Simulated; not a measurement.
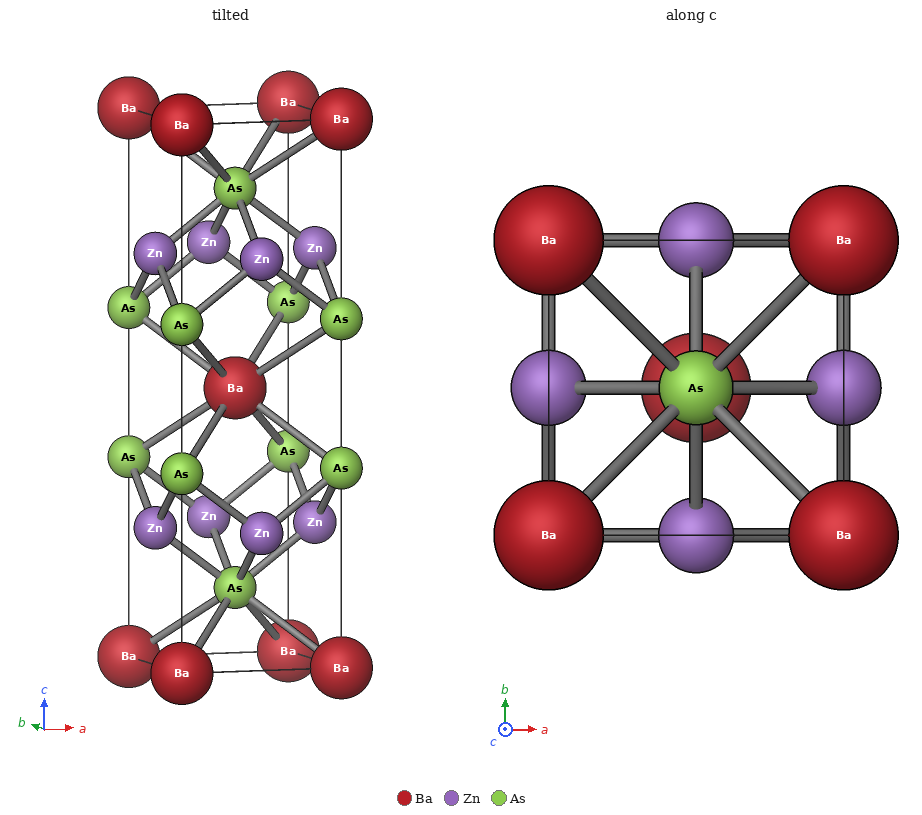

The crystal in a ball-and-stick representation, seen slightly off an axis and along the c axis. The parallelepiped is the conventional unit cell. Cell: a = 4.15 Å, b = 4.15 Å, c = 13.62 Å, α = 90.00°, β = 90.00°, γ = 90.00°.

Provenance: a structure listed in the Materials Project. Earlier steps of the study may have refined or changed the cell and positions. The program was used for an electronic-structure calculation on it.

> Describe the arrangement of the atoms.

Formula: BaZn₂As₂. Space group: I4/mmm (No. 139). Lattice: body-centred tetragonal. It belongs to the family called ThCr₂Si₂ type. Atoms per cell: 10 (2 Ba, 4 Zn, 4 As). The Ba atoms are each bonded to eight As in a cubic arrangement at about 3.5 Å. Zn is surrounded by four As in a tetrahedral arrangement at about 2.6 Å. Each As atom has four Ba and four Zn (about 3.5 Å to Ba, 2.6 Å to Zn) around it. With all bonds counted the structure is a three-dimensional framework. Leaving out the bonds to Ba, what remains is ZnAs layers parallel to (001).

Electronic-structure method: DFT r2SCAN, scalar-relativistic, plane waves, PAW. Parameters: plane waves up to 500 eV, k-points about 0.18 Å⁻¹ apart, Gaussian smearing of 0.1 eV, no spin polarisation.

> How large a gap does the method give, if there is one?

No gap: in this calculation bands cross the Fermi level.

> Give the Bader charge of each element.

Ba +1.39 e; Zn +0.52 e; As -1.22 e.

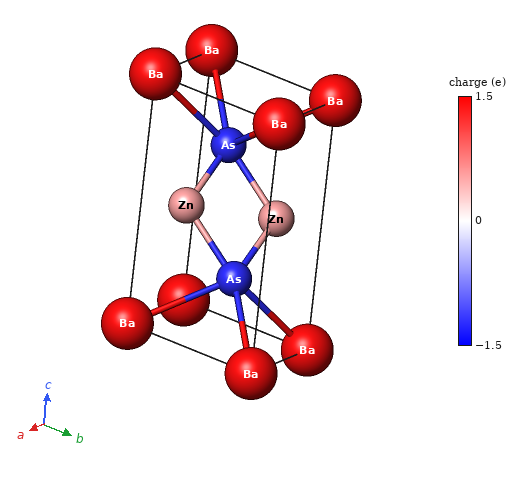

The atoms coloured by those charges. The run's cell of 5 atoms is drawn in a reduced setting, so axes and origin can differ from the first picture.

> Does this geometry sit at a stationary point of the energy?

No. The largest force is 0.34 eV/Å, on As. The pressure is -1.4 GPa, so the cell would contract.

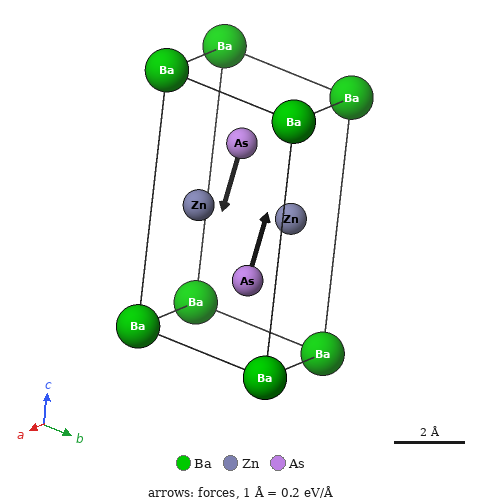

The forces as arrows. The run's cell of 5 atoms is drawn in a reduced setting, so axes and origin can differ from the first picture.

Time and hardware: the r2SCAN single point behind this (5 atoms in its input) needed 72 s (wall time) on 2 threads of AMD EPYC 9B45 (Zen 5), with a peak memory of 2.2 GiB. Command: `dft run input.yaml --threads 2 --pin off --max-ram 5120MiB --backend cpu --events-out ev --progress --plain --runs-dir out`. The host was shared with other jobs. The program was a development build.
